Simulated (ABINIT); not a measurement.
HgS: elastic calculation (part 3 of 3)

HgS (F-43m, 2 atoms in the cell); Kohn-Sham DFT of a periodic cell, PBEsol, PseudoDojo NC SR PBEsol v0.4.1 standard, no spin polarisation (ABINIT 10.8.3); cutoff 789.13 eV, 6×6×6 k-mesh, fermi-dirac of 0.05 eV. The structure derives from an entry of the Crystallography Open Database. The settings are looser than a standard set-up, so the numbers are not reference values.

Geometry of the input (Å; fractional positions):
```
0.0000  2.9375  2.9375
2.9375  0.0000  2.9375
2.9375  2.9375  0.0000
Hg 0.0000  0.0000  0.0000
S  0.7500  0.7500  0.7500
```

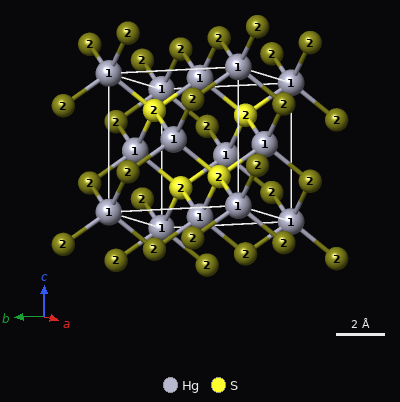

The structure (ball-and-stick view of the cell 4 times as large as that of the calculation, set on its symmetry axes, seen at an oblique angle; neighbours outside the cell are drawn fainter; atoms are numbered from 1 in the order of the input).

Log, continued:
```
     iter   2DEtotal(Ha)        deltaE(Ha) residm    vres2
-ETOT  1   9.0891766099926     -6.243E+01 7.083E+00 2.403E+04
 ETOT  2  0.78254716099547     -8.307E+00 5.335E-02 3.730E+02
 ETOT  3  0.58261984366355     -1.999E-01 2.787E-03 5.958E+01
 ETOT  4  0.57183217889799     -1.079E-02 2.180E-04 3.604E+00
 ETOT  5  0.57125743316321     -5.747E-04 8.400E-05 2.117E-01
 ETOT  6  0.57121812773134     -3.931E-05 1.966E-06 7.777E-03
 ETOT  7  0.57121599852784     -2.129E-06 4.812E-07 5.440E-04
 ETOT  8  0.57121588573930     -1.128E-07 1.906E-08 1.668E-05
 ETOT  9  0.57121588388518     -1.854E-09 3.240E-09 1.457E-06
 ETOT 10  0.57121588361272     -2.725E-10 1.640E-10 3.461E-07
 ETOT 11  0.57121588347317     -1.396E-10 2.557E-11 4.434E-09
 ETOT 12  0.57121588347291     -2.558E-13 1.484E-12 4.900E-11

 At SCF step   12       vres2   =  4.90E-11 < tolvrs=  1.00E-10 =>converged.
================================================================================

 ----iterations are completed or convergence reached----

 Mean square residual over all n,k,spin=   11.768E-15; max=  14.840E-13

 2DEtotal=    0.5712158835E+00 Ha. Also 2DEtotal=    0.155435760350E+02 eV
    (2DErelax=   -7.0945240899E+01 Ha. 2DEnonrelax=    7.1516456783E+01 Ha)
    (  non-var. 2DEtotal :    5.7121560002E-01 Ha)

================================================================================

 ---- first-order wavefunction calculations are completed ----

 ==> Compute Derivative Database <==

  Dynamical matrix, in cartesian coordinates,
   if specified in the inputs, asr has been imposed
     j1       j2             matrix element
  dir pert dir pert     real part    imaginary part

   1    1   1    1         0.0305109383         0.0000000000
   1    1   1    2        -0.0305109383        -0.0000000000

   2    1   2    1         0.0305109383        -0.0000000000
   2    1   2    2        -0.0305109383         0.0000000000

   3    1   3    1         0.0305109383         0.0000000000
   3    1   3    2        -0.0305109383        -0.0000000000

   1    2   1    1        -0.0305109219         0.0000000000
   1    2   1    2         0.0305109219        -0.0000000000

   2    2   2    1        -0.0305109219        -0.0000000000
   2    2   2    2         0.0305109219         0.0000000000

   3    2   3    1        -0.0305109219         0.0000000000
   3    2   3    2         0.0305109219        -0.0000000000

  Rigid-atom elastic tensor , in cartesian coordinates,
     j1       j2             matrix element
  dir pert dir pert     real part    imaginary part

   1    5   1    5         0.0024346882         0.0000000000
   1    5   2    5         0.0019069580         0.0000000000
   1    5   3    5         0.0019069580         0.0000000000

   2    5   1    5         0.0019069579         0.0000000000
   2    5   2    5         0.0024346737         0.0000000000
   2    5   3    5         0.0019069580         0.0000000000

   3    5   1    5         0.0019069579         0.0000000000
   3    5   2    5         0.0019069580         0.0000000000
   3    5   3    5         0.0024346738         0.0000000000

   1    6   1    6         0.0016696642         0.0000000000

   2    6   2    6         0.0016696577         0.0000000000

   3    6   3    6         0.0016696573         0.0000000000

  Internal strain coupling parameters, in cartesian coordinates,
   zero average net force deriv. has been imposed
     j1       j2             matrix element
  dir pert dir pert     real part    imaginary part

   1    1   1    6        -0.0924485293         0.0000000000

   2    1   2    6        -0.0924497300         0.0000000000

   3    1   3    6        -0.0924496644         0.0000000000

   1    2   1    6         0.0924485293         0.0000000000

   2    2   2    6         0.0924497300         0.0000000000

   3    2   3    6         0.0924496644         0.0000000000

  Phonon wavevector (reduced coordinates) :  0.00000  0.00000  0.00000
 Phonon energies in Hartree :
   0.000000E+00  0.000000E+00  0.000000E+00  7.780862E-04  7.780862E-04
   7.780862E-04
 Phonon frequencies in cm-1    :
   0.000000E+00  0.000000E+00  0.000000E+00  1.707702E+02  1.707702E+02
   1.707702E+02

== END DATASET(S) ==============================================================
================================================================================

 -outvars: echo values of variables after computation  --------
            acell      1.0000000000E+00  1.0000000000E+00  1.0000000000E+00 Bohr
           etotal1    -1.7758207387E+02
           etotal2     5.7121588347E-01
            fcart1     9.4738884312E-32  9.4738884312E-32 -2.8421665294E-31
                      -9.4738884312E-32 -9.4738884312E-32  2.8421665294E-31
            fcart2     0.0000000000E+00  0.0000000000E+00  0.0000000000E+00
                       0.0000000000E+00  0.0000000000E+00  0.0000000000E+00
            rprim      0.0000000000E+00  5.5511237436E+00  5.5511237436E+00
                       5.5511237436E+00  0.0000000000E+00  5.5511237436E+00
                       5.5511237436E+00  5.5511237436E+00  0.0000000000E+00
           strten1     2.9762327654E-09  2.9762327654E-09  2.9762327654E-09
                       0.0000000000E+00  0.0000000000E+00  0.0000000000E+00
           strten2     0.0000000000E+00  0.0000000000E+00  0.0000000000E+00
                       0.0000000000E+00  0.0000000000E+00  0.0000000000E+00
           xangst      0.0000000000E+00  0.0000000000E+00  0.0000000000E+00
                       4.4062922670E+00  4.4062922670E+00  4.4062922670E+00
             xred      0.0000000000E+00  0.0000000000E+00  0.0000000000E+00
                       7.5000000000E-01  7.5000000000E-01  7.5000000000E-01
 Calculation completed.
```

The PBEsol elastic-constant run behind this (2 atoms in its input) took 13 min (wall time) on one thread of Arm Neoverse V2. The host was shared, so the time is rough.
